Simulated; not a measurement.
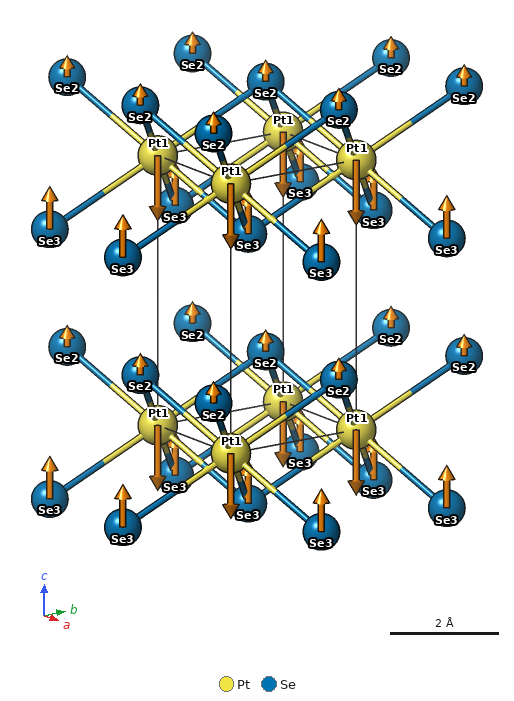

A symmetric starting cell of PtSe2. The orange arrows show how the atoms are displaced (without the part that the change of the cell carries along), magnified 30 times. Besides, the cell is strained by −0.4 % along c and +1.1 % across it (volume +1.7 %). The picture is a ball-and-stick view of the cell of the calculation, seen slightly off an axis.

Computed with DFT PBEsol, scalar-relativistic, plane waves, PAW. Settings: plane-wave cutoff 420 eV; k-point mesh 15 × 15 × 8; occupations gaussian; smearing width 0.1 eV; no spin polarisation.

Describe the displacements and the computed response.

Atoms are displaced by up to 0.04 Å (root mean square over those that move 0.03 Å) relative to the cell: Pt1 0.04 Å along −c, Se3 0.03 Å along +c. No relaxation follows. The starting cell wasn't computed here and needn't be at equilibrium, so the pressure needn't be due to the change alone. The pressure is 0.0 GPa (not all of it need come from the change, since the unchanged cell can be under pressure at this level too). The largest force is 0.98 eV/Å, on Pt1, along +c. The forces point straight back along the displacements (cosine −1.00). Near-neighbour distances before and after: Pt–Se 2.495 → 2.478 to 2.540 Å. The space group (tolerance 0.01 Å) goes from P-3m1 (No. 164) to P3m1 (No. 156).

Cost: the PBEsol single point behind this (3 atoms in its input) took 30 s on one thread (processor not recorded). The program was a development build.
